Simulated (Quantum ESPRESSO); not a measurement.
# Geometry relaxation of AlPt (part 1 of 2)

AlPt (P4/mmm, 2 atoms in the cell), computed with Kohn-Sham DFT of a periodic cell, PBEsol, GBRV 1.5 PBEsol, no spin polarisation (Quantum ESPRESSO 7.5).

The structure derives from a Materials Project entry.

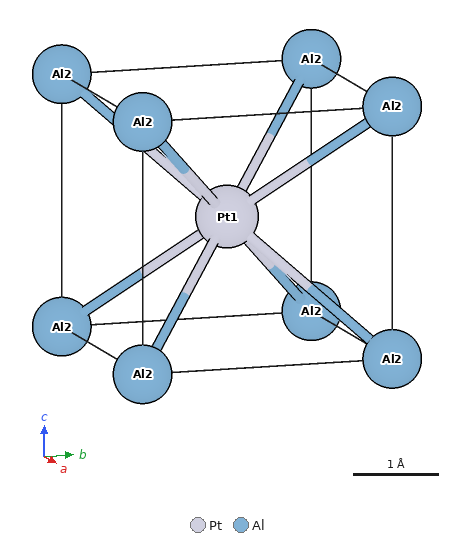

Fig. 1: The input geometry (ball-and-stick view of the cell of the calculation, seen slightly off an axis; atoms are numbered from 1 in the order of the input).

### Input file
```
&CONTROL
  calculation = 'relax'
  prefix = 'pwscf'
  outdir = './tmp'
  pseudo_dir = './pseudo'
  tprnfor = .true.
  tstress = .true.
  disk_io = 'low'
  nstep = 40
  forc_conv_thr = 0.0004
  etot_conv_thr = 1d-05
/
&SYSTEM
  ibrav = 0
  nat = 2
  ntyp = 2
  ecutwfc = 45
  ecutrho = 360
  nbnd = 16
  occupations = 'smearing'
  smearing = 'fd'
  degauss = 0.00367493
/
&ELECTRONS
  conv_thr = 4d-10
  electron_maxstep = 120
  mixing_beta = 0.5
/
&IONS
  ion_dynamics = 'bfgs'
/
ATOMIC_SPECIES
Pt   195.0840 pt_pbesol_v1.4.uspp.F.UPF
Al    26.9815 al_pbesol_v1.uspp.F.UPF
CELL_PARAMETERS bohr
   5.8421752417    0.0000000000    0.0000000000
   0.0000000000    5.8421752417    0.0000000000
   0.0000000000    0.0000000000    5.7253317368
ATOMIC_POSITIONS bohr
Pt     2.9210876208    2.9210876208    2.8626658684
Al     0.0000000000    0.0000000000    0.0000000000
K_POINTS automatic
9 9 9 0 0 0
```

Command:
```bash
OMP_NUM_THREADS=1 mpirun -n 2 pw.x -nk 2 -in pw.in > pw.out
```

### Log
```
This program is part of the open-source Quantum ESPRESSO suite
     for quantum simulation of materials; please cite
         "P. Giannozzi et al., J. Phys.:Condens. Matter 21 395502 (2009);
         "P. Giannozzi et al., J. Phys.:Condens. Matter 29 465901 (2017);
         "P. Giannozzi et al., J. Chem. Phys. 152 154105 (2020);
          URL
     in publications or presentations arising from this work. More details at

     Message from routine setup:
     using ibrav=0 with symmetry is DISCOURAGED, use correct ibrav instead

     K-points division:     npool     =       2
     Subspace diagonalization in iterative solution of the eigenvalue problem:
     a serial algorithm will be used

     G-vector sticks info
     --------------------
     sticks:   dense  smooth     PW     G-vecs:    dense   smooth      PW
     Sum         973     489    149                22599     8009    1385

     Using Slab Decomposition

     bravais-lattice index     =            0
     lattice parameter (alat)  =       5.8422  a.u.
     unit-cell volume          =     195.4114 (a.u.)^3
     number of atoms/cell      =            2
     number of atomic types    =            2
     number of electrons       =        19.00
     number of Kohn-Sham states=           16
     kinetic-energy cutoff     =      45.0000  Ry
     charge density cutoff     =     360.0000  Ry
     scf convergence threshold =      4.0E-10
     mixing beta               =       0.5000
     number of iterations used =            8  plain     mixing
     energy convergence thresh.=      1.0E-05
     force convergence thresh. =      4.0E-04
     Exchange-correlation= SLA  PW   PSX  PSC
                           (   1   4  10   8   0   0   0)
     nstep                     =           40

     celldm(1)=   5.842175  celldm(2)=   0.000000  celldm(3)=   0.000000
     celldm(4)=   0.000000  celldm(5)=   0.000000  celldm(6)=   0.000000

     crystal axes: (cart. coord. in units of alat)
               a(1) = (   1.000000   0.000000   0.000000 )
               a(2) = (   0.000000   1.000000   0.000000 )
               a(3) = (   0.000000   0.000000   0.980000 )

     reciprocal axes: (cart. coord. in units 2 pi/alat)
               b(1) = (  1.000000  0.000000  0.000000 )
               b(2) = (  0.000000  1.000000  0.000000 )
               b(3) = (  0.000000  0.000000  1.020408 )

     PseudoPot. # 1 for Pt read from file:
     pt_pbesol_v1.4.uspp.F.UPF
     Pseudo is Ultrasoft + core correction, Zval = 16.0
     Generated by new atomic code, or converted to UPF format
     Using radial grid of  985 points,  6 beta functions with:
                l(1) =   0
                l(2) =   0
                l(3) =   1
                l(4) =   1
                l(5) =   2
                l(6) =   2
     Q(r) pseudized with  8 coefficients,  rinner =    1.300   1.300   1.300
                                                       1.300   1.300

     PseudoPot. # 2 for Al read from file:
     al_pbesol_v1.uspp.F.UPF
     Pseudo is Ultrasoft + core correction, Zval =  3.0
     Generated by new atomic code, or converted to UPF format
     Using radial grid of  893 points,  3 beta functions with:
                l(1) =   0
                l(2) =   1
                l(3) =   2
     Q(r) pseudized with  8 coefficients,  rinner =    0.900   0.900   0.900
                                                       0.900   0.900

     atomic species   valence    mass     pseudopotential
     Pt               16.00   195.08400     Pt( 1.00)
     Al                3.00    26.98150     Al( 1.00)

     16 Sym. Ops., with inversion, found

   Cartesian axes

     site n.     atom                  positions (alat units)
         1        Pt     tau(   1) = (   0.5000000   0.5000000   0.4900000  )
         2        Al     tau(   2) = (   0.0000000   0.0000000   0.0000000  )

     number of k points=    75  Fermi-Dirac smearing, width (Ry)=  0.0037
                       cart. coord. in units 2pi/alat
        k(    1) = (   0.0000000   0.0000000   0.0000000), wk =   0.0027435
        k(    2) = (   0.0000000   0.0000000   0.1133787), wk =   0.0054870
        k(    3) = (   0.0000000   0.0000000   0.2267574), wk =   0.0054870
        k(    4) = (   0.0000000   0.0000000   0.3401361), wk =   0.0054870
        k(    5) = (   0.0000000   0.0000000   0.4535147), wk =   0.0054870
        k(    6) = (   0.0000000   0.1111111   0.0000000), wk =   0.0109739
        k(    7) = (   0.0000000   0.1111111   0.1133787), wk =   0.0219479
        k(    8) = (   0.0000000   0.1111111   0.2267574), wk =   0.0219479
        k(    9) = (   0.0000000   0.1111111   0.3401361), wk =   0.0219479
        k(   10) = (   0.0000000   0.1111111   0.4535147), wk =   0.0219479
        k(   11) = (   0.0000000   0.2222222   0.0000000), wk =   0.0109739
        k(   12) = (   0.0000000   0.2222222   0.1133787), wk =   0.0219479
        k(   13) = (   0.0000000   0.2222222   0.2267574), wk =   0.0219479
        k(   14) = (   0.0000000   0.2222222   0.3401361), wk =   0.0219479
        k(   15) = (   0.0000000   0.2222222   0.4535147), wk =   0.0219479
        k(   16) = (   0.0000000   0.3333333   0.0000000), wk =   0.0109739
        k(   17) = (   0.0000000   0.3333333   0.1133787), wk =   0.0219479
        k(   18) = (   0.0000000   0.3333333   0.2267574), wk =   0.0219479
        k(   19) = (   0.0000000   0.3333333   0.3401361), wk =   0.0219479
        k(   20) = (   0.0000000   0.3333333   0.4535147), wk =   0.0219479
        k(   21) = (   0.0000000   0.4444444   0.0000000), wk =   0.0109739
        k(   22) = (   0.0000000   0.4444444   0.1133787), wk =   0.0219479
        k(   23) = (   0.0000000   0.4444444   0.2267574), wk =   0.0219479
        k(   24) = (   0.0000000   0.4444444   0.3401361), wk =   0.0219479
        k(   25) = (   0.0000000   0.4444444   0.4535147), wk =   0.0219479
        k(   26) = (   0.1111111   0.1111111   0.0000000), wk =   0.0109739
        k(   27) = (   0.1111111   0.1111111   0.1133787), wk =   0.0219479
        k(   28) = (   0.1111111   0.1111111   0.2267574), wk =   0.0219479
        k(   29) = (   0.1111111   0.1111111   0.3401361), wk =   0.0219479
        k(   30) = (   0.1111111   0.1111111   0.4535147), wk =   0.0219479
        k(   31) = (   0.1111111   0.2222222   0.0000000), wk =   0.0219479
        k(   32) = (   0.1111111   0.2222222   0.1133787), wk =   0.0438957
        k(   33) = (   0.1111111   0.2222222   0.2267574), wk =   0.0438957
        k(   34) = (   0.1111111   0.2222222   0.3401361), wk =   0.0438957
        k(   35) = (   0.1111111   0.2222222   0.4535147), wk =   0.0438957
        k(   36) = (   0.1111111   0.3333333   0.0000000), wk =   0.0219479
        k(   37) = (   0.1111111   0.3333333   0.1133787), wk =   0.0438957
        k(   38) = (   0.1111111   0.3333333   0.2267574), wk =   0.0438957
        k(   39) = (   0.1111111   0.3333333   0.3401361), wk =   0.0438957
        k(   40) = (   0.1111111   0.3333333   0.4535147), wk =   0.0438957
        k(   41) = (   0.1111111   0.4444444   0.0000000), wk =   0.0219479
        k(   42) = (   0.1111111   0.4444444   0.1133787), wk =   0.0438957
        k(   43) = (   0.1111111   0.4444444   0.2267574), wk =   0.0438957
        k(   44) = (   0.1111111   0.4444444   0.3401361), wk =   0.0438957
        k(   45) = (   0.1111111   0.4444444   0.4535147), wk =   0.0438957
        k(   46) = (   0.2222222   0.2222222   0.0000000), wk =   0.0109739
        k(   47) = (   0.2222222   0.2222222   0.1133787), wk =   0.0219479
        k(   48) = (   0.2222222   0.2222222   0.2267574), wk =   0.0219479
        k(   49) = (   0.2222222   0.2222222   0.3401361), wk =   0.0219479
        k(   50) = (   0.2222222   0.2222222   0.4535147), wk =   0.0219479
        k(   51) = (   0.2222222   0.3333333   0.0000000), wk =   0.0219479
        k(   52) = (   0.2222222   0.3333333   0.1133787), wk =   0.0438957
        k(   53) = (   0.2222222   0.3333333   0.2267574), wk =   0.0438957
        k(   54) = (   0.2222222   0.3333333   0.3401361), wk =   0.0438957
        k(   55) = (   0.2222222   0.3333333   0.4535147), wk =   0.0438957
        k(   56) = (   0.2222222   0.4444444   0.0000000), wk =   0.0219479
        k(   57) = (   0.2222222   0.4444444   0.1133787), wk =   0.0438957
        k(   58) = (   0.2222222   0.4444444   0.2267574), wk =   0.0438957
        k(   59) = (   0.2222222   0.4444444   0.3401361), wk =   0.0438957
        k(   60) = (   0.2222222   0.4444444   0.4535147), wk =   0.0438957
        k(   61) = (   0.3333333   0.3333333   0.0000000), wk =   0.0109739
        k(   62) = (   0.3333333   0.3333333   0.1133787), wk =   0.0219479
        k(   63) = (   0.3333333   0.3333333   0.2267574), wk =   0.0219479
        k(   64) = (   0.3333333   0.3333333   0.3401361), wk =   0.0219479
        k(   65) = (   0.3333333   0.3333333   0.4535147), wk =   0.0219479
        k(   66) = (   0.3333333   0.4444444   0.0000000), wk =   0.0219479
        k(   67) = (   0.3333333   0.4444444   0.1133787), wk =   0.0438957
        k(   68) = (   0.3333333   0.4444444   0.2267574), wk =   0.0438957
        k(   69) = (   0.3333333   0.4444444   0.3401361), wk =   0.0438957
        k(   70) = (   0.3333333   0.4444444   0.4535147), wk =   0.0438957
        k(   71) = (   0.4444444   0.4444444   0.0000000), wk =   0.0109739
        k(   72) = (   0.4444444   0.4444444   0.1133787), wk =   0.0219479
        k(   73) = (   0.4444444   0.4444444   0.2267574), wk =   0.0219479
        k(   74) = (   0.4444444   0.4444444   0.3401361), wk =   0.0219479
        k(   75) = (   0.4444444   0.4444444   0.4535147), wk =   0.0219479

     Dense  grid:    22599 G-vectors     FFT dimensions: (  36,  36,  36)

     Smooth grid:     8009 G-vectors     FFT dimensions: (  25,  25,  25)

     Initial potential from superposition of free atoms

     starting charge      18.4976, renormalised to      19.0000

     negative rho (up, down):  1.909E-01 0.000E+00
     Starting wfcs are   16 randomized atomic wfcs

     Self-consistent Calculation

     iteration #  1     ecut=    45.00 Ry     beta= 0.50
     Davidson diagonalization with overlap
     ethr =  1.00E-02,  avg # of iterations =  5.0

     negative rho (up, down):  1.747E-01 0.000E+00

     total energy              =    -216.43980006 Ry
     estimated scf accuracy    <       2.12144003 Ry

     iteration #  2     ecut=    45.00 Ry     beta= 0.50
     Davidson diagonalization with overlap
     ethr =  1.00E-02,  avg # of iterations =  2.0

     negative rho (up, down):  1.788E-01 0.000E+00

     total energy              =    -217.20687818 Ry
     estimated scf accuracy    <       1.08727978 Ry

     iteration #  3     ecut=    45.00 Ry     beta= 0.50
     Davidson diagonalization with overlap
     ethr =  5.72E-03,  avg # of iterations =  1.2

     negative rho (up, down):  1.764E-01 0.000E+00

     total energy              =    -217.34314221 Ry
     estimated scf accuracy    <       0.02526205 Ry

     iteration #  4     ecut=    45.00 Ry     beta= 0.50
     Davidson diagonalization with overlap
     ethr =  1.33E-04,  avg # of iterations =  2.4

     negative rho (up, down):  1.765E-01 0.000E+00

     total energy              =    -217.35110939 Ry
     estimated scf accuracy    <       0.01858139 Ry

     iteration #  5     ecut=    45.00 Ry     beta= 0.50
     Davidson diagonalization with overlap
     ethr =  9.78E-05,  avg # of iterations =  1.3

     negative rho (up, down):  1.770E-01 0.000E+00

     total energy              =    -217.35398161 Ry
     estimated scf accuracy    <       0.00012682 Ry

     iteration #  6     ecut=    45.00 Ry     beta= 0.50
     Davidson diagonalization with overlap
     ethr =  6.67E-07,  avg # of iterations =  3.0

     negative rho (up, down):  1.771E-01 0.000E+00

     total energy              =    -217.35402666 Ry
     estimated scf accuracy    <       0.00000079 Ry

     iteration #  7     ecut=    45.00 Ry     beta= 0.50
     Davidson diagonalization with overlap
     ethr =  4.18E-09,  avg # of iterations =  3.0

     negative rho (up, down):  1.771E-01 0.000E+00

     total energy              =    -217.35402676 Ry
     estimated scf accuracy    <       0.00000060 Ry

     iteration #  8     ecut=    45.00 Ry     beta= 0.50
     Davidson diagonalization with overlap
     ethr =  3.16E-09,  avg # of iterations =  1.8

     negative rho (up, down):  1.771E-01 0.000E+00

     total energy              =    -217.35402688 Ry
     estimated scf accuracy    <          3.5E-09 Ry

     iteration #  9     ecut=    45.00 Ry     beta= 0.50
     Davidson diagonalization with overlap
     ethr =  1.86E-11,  avg # of iterations =  2.9

     negative rho (up, down):  1.771E-01 0.000E+00

     total energy              =    -217.35402689 Ry
     estimated scf accuracy    <          6.0E-10 Ry

     iteration # 10     ecut=    45.00 Ry     beta= 0.50
     Davidson diagonalization with overlap
     ethr =  3.15E-12,  avg # of iterations =  1.7

     negative rho (up, down):  1.771E-01 0.000E+00

     End of self-consistent calculation

          k = 0.0000 0.0000 0.0000 (   997 PWs)   bands (ev):

   -36.4483 -36.4418 -36.4418   4.9998  11.0122  11.0557  14.0276  14.1337
    14.1337  20.4394  20.4394  21.0482  25.7653  25.9299  26.5490  34.4102

          k = 0.0000 0.0000 0.1134 (   997 PWs)   bands (ev):

   -36.4596 -36.4408 -36.4408   5.2361  11.1100  11.1237  13.8907  13.8907
    14.0529  19.7666  20.8686  20.8686  25.5020  25.9474  28.1165  33.5002

          k = 0.0000 0.0000 0.2268 (   992 PWs)   bands (ev):

   -36.4883 -36.4384 -36.4384   5.9202  11.2600  11.3036  13.3649  13.3649
    14.1178  17.7866  21.9542  21.9542  24.5305  26.2318  31.1874  31.3943

          k = 0.0000 0.0000 0.3401 (   992 PWs)   bands (ev):

   -36.5207 -36.4357 -36.4357   6.9748  11.0031  11.5236  12.8683  12.8683
    14.1930  16.4717  23.3828  23.3828  23.5541  26.6704  29.2540  29.2540

          k = 0.0000 0.0000 0.4535 (  1004 PWs)   bands (ev):

   -36.5417 -36.4340 -36.4340   8.1984  10.0852  11.6778  12.5831  12.5831
    14.2429  16.0838  22.9641  24.8759  24.8759  27.3010  27.4151  27.4151

          k = 0.0000 0.1111 0.0000 (   997 PWs)   bands (ev):

   -36.4507 -36.4476 -36.4410   5.2267  11.0727  11.1263  13.8075  13.9315
    14.1549  19.2749  20.8538  21.4430  25.4280  26.3509  27.6374  33.2729

          k = 0.0000 0.1111 0.1134 (   996 PWs)   bands (ev):

   -36.4589 -36.4498 -36.4401   5.4607  11.1728  11.2005  13.6619  13.8077
    13.9487  19.6609  20.1195  21.2731  25.4376  27.0311  28.3725  32.4378

          k = 0.0000 0.1111 0.2268 (   992 PWs)   bands (ev):

   -36.4875 -36.4473 -36.4377   6.1368  11.3024  11.4129  13.1220  13.3882
    13.9281  18.0991  20.5933  22.3381  24.8059  27.4368  30.2806  31.2171

          k = 0.0000 0.1111 0.3401 (  1003 PWs)   bands (ev):

   -36.5198 -36.4446 -36.4350   7.1771  10.9998  11.6222  12.7885  12.9034
    14.0087  16.6539  21.7344  23.7452  23.9987  27.9505  28.1698  29.1227

          k = 0.0000 0.1111 0.4535 (   995 PWs)   bands (ev):

   -36.5408 -36.4427 -36.4332   8.4059  10.0321  11.7885  12.6223  12.6679
    14.0643  16.1061  22.6745  23.6506  25.2814  26.2648  27.2799  28.8570

          k = 0.0000 0.2222 0.0000 (   993 PWs)   bands (ev):

   -36.4734 -36.4458 -36.4392   5.8851  11.1759  11.2569  13.3264  13.4821
    14.2095  17.4231  21.9149  22.4679  24.4818  26.6057  30.4959  31.1877

          k = 0.0000 0.2222 0.1134 (   991 PWs)   bands (ev):

   -36.4724 -36.4570 -36.4382   6.1114  11.2660  11.3505  13.2001  13.3556
    13.9957  17.7610  20.9914  22.3138  24.7811  27.8601  30.3463  30.6011

          k = 0.0000 0.2222 0.2268 (   993 PWs)   bands (ev):

   -36.4855 -36.4698 -36.4359   6.7582  11.2725  11.7064  12.7116  13.3662
    13.5859  18.3085  19.1434  23.3168  24.5495  28.6074  29.6474  30.2686

          k = 0.0000 0.2222 0.3401 (   994 PWs)   bands (ev):

   -36.5176 -36.4669 -36.4332   7.7325  10.8743  11.9819  12.6938  12.9927
    13.5903  17.0271  19.7775  23.7124  24.5808  27.0616  28.8652  30.3244

          k = 0.0000 0.2222 0.4535 (   994 PWs)   bands (ev):

   -36.5385 -36.4649 -36.4314   8.8818  10.0000  12.1254  12.7241  12.9036
    13.6534  16.1423  20.9556  22.5273  25.8184  26.0238  27.5517  30.7910

          k = 0.0000 0.3333 0.0000 (   998 PWs)   bands (ev):
```

Timing: the PBEsol relaxation behind this (2 atoms in its input) took 22 s of wall time on 2 MPI ranks of Intel Xeon at 2.5 GHz (Skylake/Cascade Lake). The host was shared with other jobs.
